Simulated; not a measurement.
# ZrO2 (P2_1/c): relaxation of cell and atoms with r2SCAN+D4

Aim: the relaxation of cell and atoms of ZrO2 with r2SCAN+D4.

All numbers are computed with an electronic-structure code; they aren't measurements. Logs are shortened: lines on timing, memory, paths and dates and some standing lists are left out, and cuts for length are marked.

### Step 1. The crystal as given

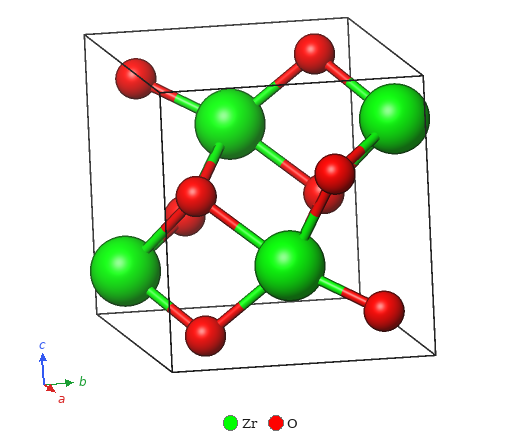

The structure, seen slightly off an axis (zirconium green, oxygen red).

### Step 2. Relaxation of cell and atoms, r2SCAN+D4

input.yaml

```yaml
crystal:
  lattice:
    - [5.1487, 0.0, 0.0]
    - [0.0, 5.2023, 0.0]
    - [-0.8477618041, 0.0, 5.2551587544]
  atoms:
    - { symbol: Zr, position: [0.2762, 0.4603, 0.709] }
    - { symbol: Zr, position: [0.7238, 0.9603, 0.791] }
    - { symbol: Zr, position: [0.7238, 0.5397, 0.291] }
    - { symbol: Zr, position: [0.2762, 0.0397, 0.209] }
    - { symbol: O, position: [0.0694, 0.1685, 0.8463] }
    - { symbol: O, position: [0.9306, 0.6685, 0.6537] }
    - { symbol: O, position: [0.9306, 0.8315, 0.1537] }
    - { symbol: O, position: [0.0694, 0.3315, 0.3463] }
    - { symbol: O, position: [0.449, 0.7441, 0.9792] }
    - { symbol: O, position: [0.551, 0.2441, 0.5208] }
    - { symbol: O, position: [0.551, 0.2559, 0.0208] }
    - { symbol: O, position: [0.449, 0.7559, 0.4792] }
hamiltonian:
  xc: r2scan
  pseudopotentials: { kind: paw }
  dispersion: d4
kpoints:
  mp_grid: { grid: [5, 5, 5] }
scf:
  occupations: { method: fermi_dirac, width: 0.05 }
output:
  forces: true
  stress: true
relax:
  f_tol: 0.01
  max_steps: 40
  cell: { stress_tol: 0.05 }
```

Potentials or basis: built-in PAW.

Started as:

```console
$ dft run input.yaml --threads 2 --pin off --max-ram 5120MiB --backend cpu --events-out ev --progress --plain --runs-dir out
```

The program printed:

```text
Warning: RAYON_NUM_THREADS=2 ignored (pool sized by the plan → 2); use --threads N
Engine: dft, aarch64-unknown-linux-gnu
Pseudopotentials: kind: paw
Pseudopotential: Zr, paw, valence charge 12, recommended cutoff 500 eV (meta_gga), Zr.paw
Pseudopotential: O, paw, valence charge 6, recommended cutoff 500 eV (meta_gga), O.paw
Functional definition: r2SCAN
  parameter k0 = 0.174
  parameter k1 = 0.065
  parameter a1 = 4.9479
  exchange = r2scan_x(k0 = k0, k1 = k1, a1 = a1)
  correlation = r2scan_c
Crystal: 12 atoms, lattice volume = 140.760 Å³
Basis set: ecut = 500 eV, 3617 PW (Γ), exchange–correlation on 160×160×160 points (64 copies of the dense FFT grid, shifted against one another)
Bands: 60, of which v1, the nominal top of the filled ones, is band 48 counted from 1 (47 counted from 0)
Symmetry: 4 space group operations
Space group: P21/c (ITA 14), of the structure as read, at distance tolerance 5.2e-5 Å
k-points: 39 of 125
Non-local potential: Zr, projectors of the file, l = 0: 3, l = 1: 2, l = 2: 2, l = 3: 2
Non-local potential: O, projectors of the file, l = 0: 2, l = 1: 2, l = 2: 1
PAW form: soft (Blöchl's): semilocal exchange-correlation on the pseudo side does not see the compensation charge
PAW frozen core: Zr, regenerated for the run's functional (the file was generated under x = pbe(κ = 0.804, μ = 0.2195149727645171), c = pbe(β = 0.06672455060314922))
PAW frozen core: O, regenerated for the run's functional (the file was generated under x = pbe(κ = 0.804, μ = 0.2195149727645171), c = pbe(β = 0.06672455060314922))
PAW one-centre angular grid: Zr, 590 points (default); XC on 160 Gauss nodes
PAW one-centre angular grid: O, 302 points (default); XC on 160 Gauss nodes
Initial density: superposition of atomic densities (neutral atoms: chi_scale 0, normalization atom), corrected by the library's trained network
Initial wavefunctions: pseudopotential atomic-orbital guess
Functional: x = r2scan, c = r2scan; τ floored in thin density (d = 2e-4 eV/Å³)
SCF iter   1: F=—  HF=-21353.607978 eV  |F-HF|=—  |Δ(HF+E_count)|=         —  Δρ=1.41e-2  dr2=3.36e-1  dr2_τ=7.39e-1  ethr=1.77e-3  ⟨swp⟩=5.8  Hψ=8441  notcnv=0  defer=4
preconditioner: auto → Resta (q_TF=auto, 2.560 Å⁻¹)  ε∞=3.7  [insulator: Δε(μ)=4.499 eV  Ē_g=17.813 eV  σ=0.050 eV  W_gap=1.00  n_scr=34 (ndim 8)  ℏωp=29.4 eV  f_vac=0.028  D(μ)=0.00/eV (n_scr^D=0)  ε∞_Penn≈3.7]
SCF iter   2: F=—  HF=-21353.836464 eV  |F-HF|=—  |Δ(HF+E_count)|=   2.28e-1  Δρ=6.56e-3  dr2=2.61e-2  dr2_τ=1.29e-2  ethr=3.50e-4  ⟨swp⟩=2.1  Hψ=4150  notcnv=0  defer=238
SCF iter   3: F=—  HF=-21353.835788 eV  |F-HF|=—  |Δ(HF+E_count)|=   6.76e-4  Δρ=2.75e-3  dr2=5.56e-3  dr2_τ=7.50e-4  ethr=2.72e-5  ⟨swp⟩=2.5  Hψ=3992  notcnv=0  defer=121
automatic band count: iteration 3 solves 57 bands in place of 60: the levels show a gap, and the empty bands left out lie too high to hold charge; the band table lists the bands solved (type scf.n_extra_bands for more)
SCF iter   4: F=—  HF=-21353.835925 eV  |F-HF|=—  |Δ(HF+E_count)|=   1.37e-4  Δρ=5.13e-4  dr2=2.26e-4  dr2_τ=4.74e-5  ethr=5.80e-6  ⟨swp⟩=2.0  Hψ=3694  notcnv=0  defer=121
SCF iter   5: F=—  HF=-21353.835963 eV  |F-HF|=—  |Δ(HF+E_count)|=   3.79e-5  Δρ=2.15e-4  dr2=5.48e-5  dr2_τ=9.94e-6  ethr=2.36e-7  ⟨swp⟩=2.0  Hψ=3382  notcnv=0  defer=121
SCF iter   6: F=—  HF=-21353.835964 eV  |F-HF|=—  |Δ(HF+E_count)|=   3.98e-7  Δρ=5.04e-5  dr2=3.36e-6  dr2_τ=2.90e-7  ethr=5.71e-8  ⟨swp⟩=2.0  Hψ=3051  notcnv=0  defer=121
SCF iter   7: F=—  HF=-21353.835964 eV  |F-HF|=—  |Δ(HF+E_count)|=   7.32e-7  Δρ=2.64e-5  dr2=1.01e-6  dr2_τ=6.24e-8  ethr=3.50e-9  ⟨swp⟩=2.7  Hψ=3873  notcnv=0  defer=121
SCF iter   8: F=-21353.835964 eV  HF=-21353.835964 eV  |F-HF|=5.07e-9  |Δ(HF+E_count)|=   1.62e-7  Δρ=3.49e-6  dr2=1.51e-8  dr2_τ=1.49e-9  ethr=1.04e-10  ⟨swp⟩=3.0  Hψ=9114  notcnv=0
SCF 1 converged in 8 iterations: F = -21353.835964 eV  dr2 = 1.51e-8
relax step   1: F+E_penalty+E_count = -21353.83596426 eV  Δ(F+E_penalty+E_count) = +0.000e0 eV  max|allowed force component| = 1.093e-1 eV/Å  Δτ_max = 0.0000 Å  P = +0.101 GPa  Ω = 140.760 Å³  (8 SCF iters, dr2 threshold 1.00e-7 eV, accepted)
Crystal: 12 atoms, lattice volume = 140.814 Å³
Basis set: ecut = 500 eV, 3615 PW (Γ), exchange–correlation on 160×160×160 points (64 copies of the dense FFT grid, shifted against one another)
Initial density: handed on by an earlier stage of this run
Initial wavefunctions: those handed on with the density
iter 1 solved again at ethr=1.24e-6 eV; its pass at ethr=3.10e-3 eV (dr2=1.19e-3 eV) is discarded
SCF iter   1: F=—  HF=-21353.834728 eV  |F-HF|=—  |Δ(HF+E_count)|=         —  Δρ=1.28e-3  dr2=1.12e-3  dr2_τ=3.91e-2  ethr=1.24e-6  ⟨swp⟩=2.4  Hψ=10202  notcnv=0
automatic band count: iteration 1 solves 55 bands in place of 60: the levels show a gap, and the empty bands left out lie too high to hold charge; the band table lists the bands solved (type scf.n_extra_bands for more)
preconditioner: auto → Resta (q_TF=auto, 2.560 Å⁻¹)  ε∞=4.0  [insulator: Δε(μ)=4.191 eV  Ē_g=17.031 eV  σ=0.050 eV  W_gap=1.00  n_scr=34 (ndim 8)  ℏωp=29.4 eV  f_vac=0.028  D(μ)=0.00/eV (n_scr^D=0)  ε∞_Penn≈4.0]
SCF iter   2: F=—  HF=-21353.839559 eV  |F-HF|=—  |Δ(HF+E_count)|=   4.83e-3  Δρ=6.94e-4  dr2=3.48e-4  dr2_τ=4.59e-5  ethr=1.17e-6  ⟨swp⟩=2.0  Hψ=4017  notcnv=0
[... 51 lines left out ...]
SCF iter   5: F=—  HF=-21353.843193 eV  |F-HF|=—  |Δ(HF+E_count)|=   4.21e-7  Δρ=2.11e-5  dr2=3.11e-7  dr2_τ=4.13e-8  ethr=8.96e-10  ⟨swp⟩=2.0  Hψ=3036  notcnv=0
SCF iter   6: F=-21353.843194 eV  HF=-21353.843194 eV  |F-HF|=1.64e-9  |Δ(HF+E_count)|=   2.57e-7  Δρ=2.76e-6  dr2=7.37e-9  dr2_τ=9.20e-10  ethr=2.64e-11  ⟨swp⟩=3.0  Hψ=9290  notcnv=0
SCF 6 converged in 6 iterations: F = -21353.843194 eV  dr2 = 7.37e-9
relax step   6: F+E_penalty+E_count = -21353.84319375 eV  Δ(F+E_penalty+E_count) = -1.259e-4 eV  max|allowed force component| = 3.327e-3 eV/Å  Δτ_max = 0.0053 Å  P = +0.019 GPa  Ω = 140.671 Å³  energy of the carried Pulay correction = +6.856e-5 eV  (6 SCF iters, dr2 threshold 2.53e-8 eV, accepted)
Initial wavefunctions: pseudopotential atomic-orbital guess (no wavefunctions were taken with the density)
iter 1 solved again at ethr=4.44e-8 eV; its pass at ethr=3.10e-3 eV (dr2=4.26e-5 eV) is discarded
SCF iter   1: F=—  HF=-21353.843116 eV  |F-HF|=—  |Δ(HF+E_count)|=         —  Δρ=5.66e-5  dr2=1.20e-7  dr2_τ=2.98e-7  ethr=4.44e-8  ⟨swp⟩=3.9  Hψ=15308  notcnv=0
preconditioner: auto → Resta (q_TF=auto, 2.560 Å⁻¹)  ε∞=3.8  [insulator: Δε(μ)=4.191 eV  Ē_g=17.658 eV  σ=0.050 eV  W_gap=1.00  n_scr=34 (ndim 8)  ℏωp=29.4 eV  f_vac=0.027  D(μ)=0.00/eV (n_scr^D=0)  ε∞_Penn≈3.8]
SCF iter   2: F=—  HF=-21353.843126 eV  |F-HF|=—  |Δ(HF+E_count)|=   9.46e-6  Δρ=2.86e-5  dr2=3.18e-8  dr2_τ=5.73e-7  ethr=1.25e-10  ⟨swp⟩=2.5  Hψ=4240  notcnv=0
SCF iter   3: F=—  HF=-21353.843127 eV  |F-HF|=—  |Δ(HF+E_count)|=   1.57e-6  Δρ=2.41e-6  dr2=5.64e-9  dr2_τ=1.24e-9  ethr=3.31e-11  ⟨swp⟩=2.0  Hψ=3588  notcnv=0
SCF iter   4: F=—  HF=-21353.843127 eV  |F-HF|=—  |Δ(HF+E_count)|=  4.37e-10  Δρ=5.53e-7  dr2=2.24e-10  dr2_τ=4.40e-11  ethr=5.87e-12  ⟨swp⟩=2.0  Hψ=3548  notcnv=0
SCF iter   5: F=-21353.843127 eV  HF=-21353.843127 eV  |F-HF|=1.46e-11  |Δ(HF+E_count)|=  8.73e-11  Δρ=2.18e-7  dr2=5.17e-11  dr2_τ=7.81e-12  ethr=1.00e-12  ⟨swp⟩=5.0  Hψ=8380  notcnv=0
SCF 7 converged in 5 iterations: F = -21353.843127 eV  dr2 = 5.17e-11
relax step   7: F+E_penalty+E_count = -21353.84312747 eV  Δ(F+E_penalty+E_count) = +6.628e-5 eV  max|allowed force component| = 3.318e-3 eV/Å  Δτ_max = 0.0000 Å  P = +0.019 GPa  Ω = 140.671 Å³  stress off target by 2.95e-2 GPa  SCF on the basis re-selected at this cell (its energy is not comparable with the rows above)  (5 SCF iters)
basis re-selected at this cell: Δ(F+E_penalty+E_count) = +6.628e-5 eV, ΔP = +0.000 GPa vs the last step (what re-selecting the basis moved, of the pressure what is left beyond the Pulay correction that the steps carried, after the strain that the cell walked since its last selection, with what the two solves' SCF thresholds leave and, on support functions, any second-order correction that the steps lacked; it is no measure of the basis error at this ecutwfc). This SCF's stress stands 2.95e-2 GPa from its target on what of the cell is left free (relax.cell.stress_tol is 5.00e-2 GPa) and its largest allowed force component is 3.32e-3 eV/Å (relax.f_tol is 1.00e-2 eV/Å): within both
SCF converged after 5 iterations
Free energy (F): -21353.843127 eV
Harris-Foulkes:  -21353.843127 eV  (|F-HF|=1.46e-11)
Internal energy: -21353.843127 eV  (E = F + TS)
E sigma→0 (E₀):  -21353.843127 eV
Fermi energy:    12.273005 eV
--- Per-component energies (eV) ---
  E_band       = -441.941839
  E_kinetic    = 2756.993482
  E_local      = -5073.208329  (includes V_loc(G=0)·N_el)
  E_nonlocal   = 678.247371
  E_hartree    = 1704.224439
  E_xc         = -1221.633816
  E_vxc        = -1704.936093  (∫ρ·V_xc dr)
  E_paw        = -13158.504240  (= ΣΔE_a)
  E_vpaw       = -611.467024  (= ΣTr[D̂ρ^β])
  E_aug_tail   = 0.008196  (compensation charges beyond the density's cutoff)
  E_vtau       = 103.971476  (kinetic-family band-sum trace: ∫τ·v_τ [+ j·A + Jᵃ·Aᵃ] dr)
  E_ewald      = -7038.120252
  E_disp       = -0.935484  (pairwise vdW)
  E_core_change = -0.914494  (= ΣΔE_core)
  E_smearing   = -0.000000  (= −TS)
  E_closure    = -0.000000  (closes the sum)
  Σ components = -21353.843127   (vs F -21353.843127, Δ=0.00e0)
--- Forces (eV/Å), atoms counted from 1 ---
  atom   1  Zr     0.00261909     0.00127549     0.00331763
  atom   2  Zr    -0.00261909     0.00127549    -0.00331763
  atom   3  Zr    -0.00261909    -0.00127549    -0.00331763
  atom   4  Zr     0.00261909    -0.00127549     0.00331763
  atom   5  O     -0.00110554     0.00014461    -0.00149532
  atom   6  O      0.00110554     0.00014461     0.00149532
  atom   7  O      0.00110554    -0.00014461     0.00149532
  atom   8  O     -0.00110554    -0.00014461    -0.00149532
  atom   9  O     -0.00033960    -0.00115155     0.00066182
  atom  10  O      0.00033960    -0.00115155    -0.00066182
  atom  11  O      0.00033960     0.00115155    -0.00066182
  atom  12  O     -0.00033960     0.00115155     0.00066182
  max |Σ_I F_I| component: 8.67e-19 eV/Å
--- Stress (GPa, compression-positive) ---
        0.025164       0.000000       0.008030
        0.000000       0.016950       0.000000
        0.008033       0.000000       0.014489
  P = ⅓ Tr σ = 0.0189 GPa (0.189 kbar)
--- Relaxed structure (6 steps of the walk, 6 accepted, 1 SCFs on fresh bases) ---
  F+E_penalty+E_count = -21353.84312747 eV   max|allowed force component| = 3.318e-3 eV/Å   (the final SCF, on the basis selected at the relaxed cell)
  cell:  # Å, volume = 140.6714 Å³
    - [5.13941577211727, 2.478182860337131e-33, -0.006519573936139233]
    - [2.407721135264498e-33, 5.222676181679381, -3.852177296801907e-33]
    - [-0.8528874828666637, -4.299364378686247e-33, 5.241899404299704]
  atoms:
    - { symbol: Zr, position: [0.27632405066421173, 0.4582254275388195, 0.7097069560883292] }
    - { symbol: Zr, position: [0.7236759493357883, 0.9582254275388193, 0.7902930439116705] }
    - { symbol: Zr, position: [0.7236759493357884, 0.5417745724611804, 0.2902930439116706] }
    - { symbol: Zr, position: [0.2763240506642118, 0.04177457246118059, 0.2097069560883294] }
    - { symbol: O, position: [0.07074504900692806, 0.16351813006540014, 0.8415315779689788] }
    - { symbol: O, position: [0.9292549509930719, 0.6635181300654, 0.6584684220310211] }
    - { symbol: O, position: [0.929254950993072, 0.8364818699345997, 0.15846842203102132] }
    - { symbol: O, position: [0.07074504900692806, 0.3364818699345999, 0.3415315779689787] }
    - { symbol: O, position: [0.44901198746493476, 0.7423343079750094, 0.9787755755209941] }
    - { symbol: O, position: [0.5509880125350655, 0.2423343079750095, 0.521224424479006] }
    - { symbol: O, position: [0.5509880125350654, 0.2576656920249905, 0.02122442447900594] }
    - { symbol: O, position: [0.44901198746493476, 0.7576656920249905, 0.478775575520994] }
```

Wall time 2.4 min (2 threads of Arm Neoverse V1, shared host); peak memory 0.86 GiB.

What came out:

* Free energy: -21353.8431 eV
* Relaxed volume: 11.72 Å³/atom
* Relaxed cell: a = 5.139 Å, b = 5.223 Å, c = 5.311 Å, α = 90.00°, β = 99.31°, γ = 90.00°
* Space group after relaxing: P2_1/c (No. 14)
* Energy gained by relaxing: 0.6 meV/atom
* Ionic steps: 7
* Pressure after relaxing: 0.0 GPa
* Largest force after relaxing: 0.004 eV/Å
* Band gap on the k mesh: 4.19 eV

Forces on the atoms (eV/Å):
```
Zr   0.003  0.001  0.003
Zr  -0.003  0.001 -0.003
Zr  -0.003 -0.001 -0.003
Zr   0.003 -0.001  0.003
O   -0.001  0.000 -0.001
O    0.001  0.000  0.001
O    0.001  0.000  0.001
O   -0.001  0.000 -0.001
O    0.000 -0.001  0.001
O    0.000 -0.001 -0.001
O    0.000  0.001 -0.001
O    0.000  0.001  0.001
```

The path:
```tsv
step	energy change (eV)	largest force (eV/Å)	volume (Å³)
1	0.0000	0.1220	140.76
2	-0.0036	0.0938	140.81
3	-0.0059	0.0506	140.87
4	-0.0069	0.0140	140.76
5	-0.0071	0.0119	140.77
6	-0.0072	0.0044	140.67
7	-0.0072	0.0044	140.67
```

Final structure:
```xyz
12
Lattice="5.1394 0.0000 -0.0065 0.0000 5.2227 0.0000 -0.8529 0.0000 5.2419" Properties=species:S:1:pos:R:3 pbc="T T T"
Zr    0.8148    2.3932    3.7184
Zr    3.0452    5.0045    4.1379
Zr    3.4717    2.8295    1.5170
Zr    1.2413    0.2182    1.0975
O    -0.3541    0.8540    4.4108
O     4.2142    3.4653    3.4456
O     4.6407    4.3687    0.8246
O     0.0723    1.7573    1.7898
O     1.4729    3.8770    5.1277
O     2.3872    1.2656    2.7286
O     2.8137    1.3457    0.1077
O     1.8993    3.9570    2.5068
```

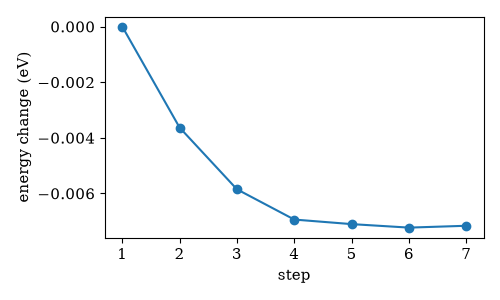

Energy along the run.

Caveat: odd divisions of the mesh miss points on the zone boundary, where band edges often lie, so the gap on the mesh can be too wide; the plane-wave basis is chosen anew once the cell has moved, so the energies of steps on either side of that aren't comparable. A k mesh can miss the band edges.
